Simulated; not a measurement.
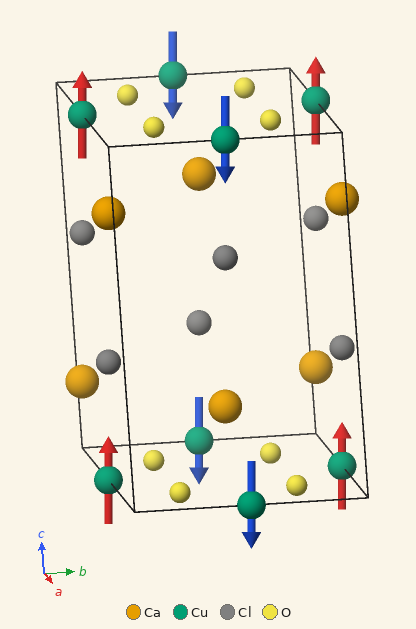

A spheres-only rendering, viewed slightly off an axis. The parallelepiped is the cell (the run's own, in a reduced setting). Arrows are the site magnetic moments above 0.25 μB (those induced on non-metal atoms are left out); longer means larger, and red and blue are up and down (without spin-orbit coupling the axis itself is arbitrary).

This is the lowest state found for Ca$_{2}$CuCl$_{2}$O$_{2}$. Electronic-structure method: unnamed code, DFT, PAW plane waves, PBE+U. Parameters: 420 eV cutoff, k-points about 0.38 Å⁻¹ apart, Fermi-Dirac smearing of 0.1 eV, U_eff = 1.98 eV on Cu d, collinear spins.

Name the magnetic order and give the moments.

Antiferromagnetic (within this cell). Site moments: 1 Cu +0.3 μB and 1 Cu −0.3 μB. The net spin moment of the whole cell is 0.0 μB.

The model was built from a structure as deposited in the Crystallography Open Database, scaled to 103.3 % of the listed volume. The structure drawn was relaxed with the program, DFT, PAW plane waves, PBE+U.

Timing: the run behind this (14 atoms in its input) took 12 min of wall time on 2 threads of Arm Neoverse V1. Launch command: `dft run input.yaml --threads 2 --pin off --max-ram 4096MiB --backend cpu --events-out ev --progress --plain --runs-dir out`. The host was shared with other jobs. The program was a development build.
